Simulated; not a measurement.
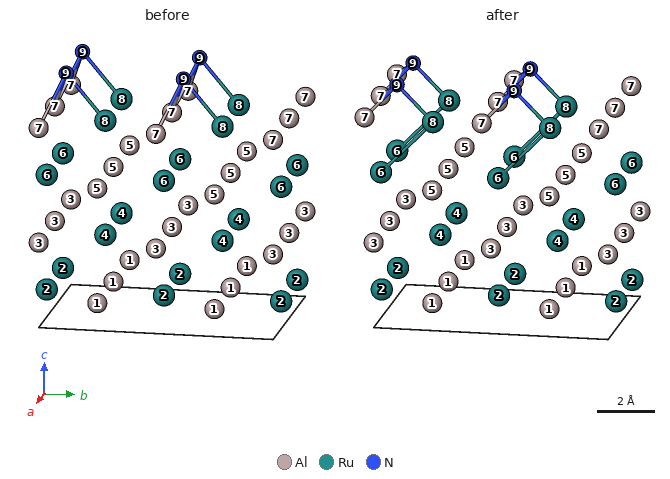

The structure of a slab of composition Al4Ru4N (cut from the Pm-3m phase) before (left) and after (right) a constrained relaxation, at one scale.

The picture is a ball-and-stick view of the 2 × 2 repeat of the cell, outlined in the plane, without the vacuum, seen slightly off an axis.

Case: N put at a hollow Al-Ru-Al site. The slab is the (1 1 0) face of AlRu with N on it. 4 atoms are held fixed.

Theory: DFT PBEsol, scalar-relativistic, plane waves, PAW.

Input
```yaml
crystal:
  lattice:
    - [2.9764078218, 0.0, 0.0]
    - [0.0, 4.2092763087, 0.0]
    - [0.0, 0.0, 25.313914463]
  atoms:
    - { symbol: Al, position: [0.0, 0.5, 0.3357837056] }
    - { symbol: Ru, position: [0.5, 0.0, 0.3357837056] }
    - { symbol: Al, position: [0.0, 0.0, 0.4189252583] }
    - { symbol: Ru, position: [0.5, 0.5, 0.4189252583] }
    - { symbol: Al, position: [0.0, 0.5, 0.5012355813] }
    - { symbol: Ru, position: [0.5, 0.0, 0.5010668877] }
    - { symbol: Al, position: [0.0, 0.0, 0.5842351086] }
    - { symbol: Ru, position: [0.5, 0.5, 0.5835054401] }
    - { symbol: "N", position: [0.5, 0.1666666667, 0.6490216118] }
basis:
  ecutwfc: 420
kpoints:
  mp_grid: { grid: [10, 7, 1] }
hamiltonian:
  xc: pbesol
scf:
  occupations: { method: gaussian, width: 0.1 }
output:
  forces: true
  eigenvalues: true
  write_density: true
  write_potential: true
  elf: true
  volumetric_format: npy
relax:
  adjacent_minimum: "off"
  f_tol: 0.03
  max_steps: 70
  constraints: [{ sites: [0, 1, 2, 3] }]
efield:
  axis: 3
  dipole_correction: true
  ramp_width: 0.04
```

Launched with:
```bash
dft run input.yaml --threads 2 --pin off --max-ram 5120MiB --backend cpu --events-out ev --progress --plain --runs-dir out
```

Describe what moved and what it gained.

After 7 geometry steps the energy has fallen by 1.749 eV per cell of the calculation. Largest force component left free by the constraints: 4.7 eV/Å at the start, 0.016 eV/Å at the end. Al7 moves most: 0.49 Å at 42° to the normal (+c side). Largest moves by element: Al 0.49 Å, N 0.45 Å, Ru 0.28 Å. The cell doesn't change. Among the contacts that change: Al7–N9 2.323 → 1.924 Å, Ru8–N9 2.172 → 1.834 Å, Ru6–Ru8 2.964 → 2.681 Å, Ru6–Al7 2.578 → 2.823 Å. Among the angles between lasting bonds that change: Al7–N9–Al7 79.7° → 101.3°, N9–Al7–N9 79.7° → 101.3°, Al7–N9–Ru8 69.9° → 90.4°.

Limits of the set-up: the cell has an odd number of electrons but was run without spin polarisation; the periodic images lie only 3.0 Å apart, so the values are limited by the cell's size.

Time and hardware: the PBEsol relaxation behind this (9 atoms in its input) took 3.4 min (wall time) on 2 threads of Intel Xeon Platinum 8259CL (Skylake/Cascade Lake), with a peak memory of 0.75 GiB. The host was shared, so the time is rough. The program was a development build.
